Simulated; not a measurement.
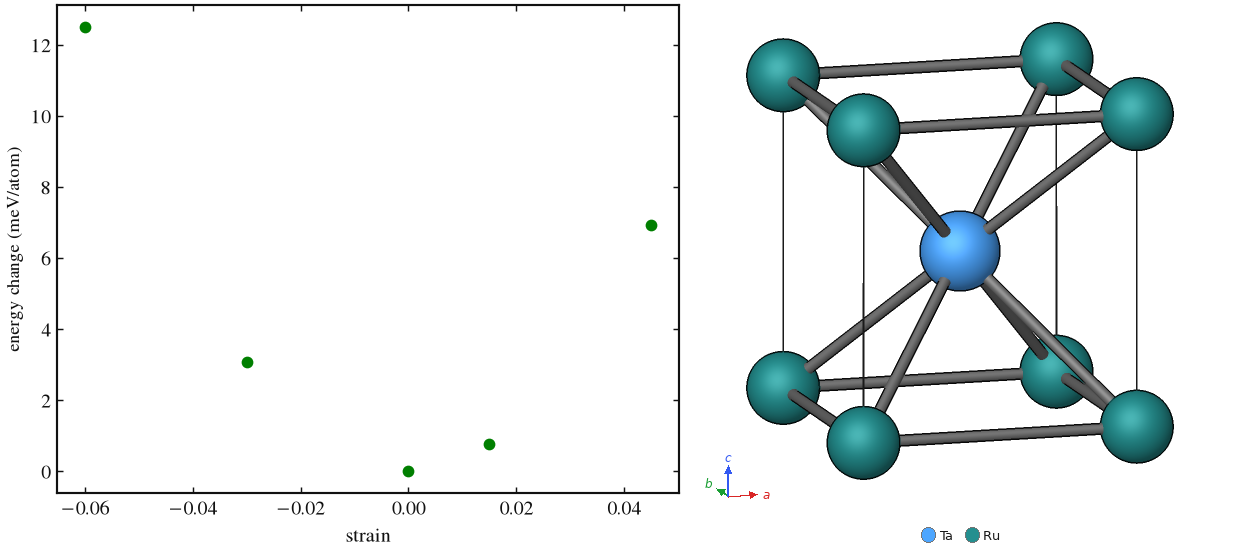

Plotted: energy change against strain for TaRu, space group P4/mmm (No. 123). The cell is drawn beside the plot.

The given structure:
```yaml
crystal:
  lattice:
    - [3.02346, 0.00000, 0.00000]
    - [0.00000, 3.02346, 0.00000]
    - [0.00000, 0.00000, 3.38723]
  atoms:
    - { symbol: Ta, position: [0.50000, 0.50000, 0.50000] }
    - { symbol: Ru, position: [0.00000, 0.00000, 0.00000] }
```

Calculation: homogeneous strain of a crystal along one Voigt pattern with engineering shear, fractional coordinates fixed, by plane-wave density functional theory with PAW datasets, free energies less that of the undisturbed cell, pressure positive in compression; scalar-relativistic. Level: PBEsol, no spin polarisation.

- wave cutoff: 420 eV
- k mesh: 20×20×18
- occupations: Gaussian
- smearing width: 0.15 eV
- k shift: (0, 0, 0) (mesh steps)
- start: relaxed
- strain pattern: (0, 0, 0, 1, 0, 0) (xx yy zz yz xz xy with engineering shear)

From this curve and the settings, what does the calculation give for the tensile stress summed over the strain pattern and pressure at the same points?

The tensile stress summed over the strain pattern rises from −4.417 GPa at strain −0.060 to 3.219 GPa at 0.045, and changes sign near 0.000. The pressure goes from 0.880 GPa at strain −0.060 to 0.551 GPa at 0.045, not monotonically, with a low of 0.134 GPa at 0.000.

| strain | tensile stress summed over the strain pattern (GPa) | pressure (GPa) |
| --- | --- | --- |
| −0.060 | −4.417 | 0.880 |
| −0.030 | −2.112 | 0.320 |
| 0.000 | 0.000 | 0.134 |
| 0.015 | 1.053 | 0.181 |
| 0.045 | 3.219 | 0.551 |

Time and hardware: 5 of the runs behind this (PBEsol single point; inputs of 2 atoms) took 6 s to 2.4 min of wall time each (median 1.8 min), on 1 to 2 threads of Intel Xeon 6975P-C (Granite Rapids) or Intel Xeon at 2.5 GHz (Skylake/Cascade Lake). Launch command of the longest: `dft run input.yaml --threads 1 --pin off --max-ram 2560MiB --backend cpu --events-out ev --progress --plain --runs-dir out`. The hosts were shared with other jobs. The program was a development build.
